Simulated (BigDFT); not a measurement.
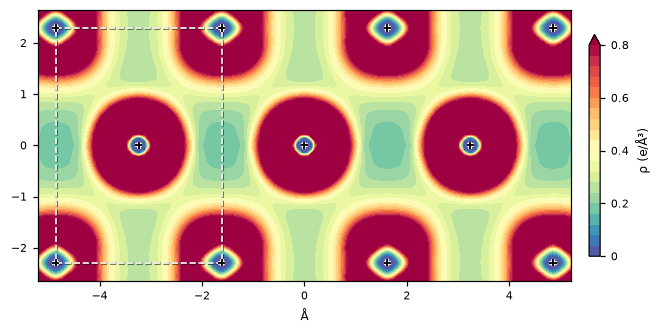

The valence charge density (pseudo) on a plane through atoms (crosses mark nuclei in the plane).

These are results of Kohn-Sham DFT of a periodic cell, PBE, GTH-PBE in BigDFT, not measurements.

Candidates:
A. Al, a = 2.81 Å, b = 4.87 Å, c = 4.87 Å, α = 90.00°, β = 90.00°, γ = 90.00°. Space group P6₃/mmc; a cell that goes back to a database of computed crystals (as listed there, or changed since), not necessarily the ambient phase.
B. HfOs, a = 3.24 Å, b = 3.24 Å, c = 3.24 Å, α = 90.00°, β = 90.00°, γ = 90.00°. Space group Pm-3m; computed pressure about 6 GPa in this cell.
C. Sb, a = 3.15 Å, b = 3.15 Å, c = 5.37 Å, α = 90.00°, β = 90.00°, γ = 90.00°. Space group I4/mmm; a structure from a database of computed crystals, not necessarily the ambient phase; changed on purpose from its base cell (strain z = 0.99); computed pressure about 3 GPa in this cell.

Which candidate gave the map?

Answer. Candidate B: HfOs on the (011) plane of the conventional cell, which holds Os and Hf. Hf–Os (2.81 Å): the density is about 0.34 e/Å³ at the midpoint.

Run times: 3 timed runs behind this (PBE single point) took 97 s to 9.8 min of wall time each, on one thread of various Intel Xeon processors. Launch command: `OMP_NUM_THREADS=1 bigdft`. The hosts were shared with other jobs, which can slow a run.
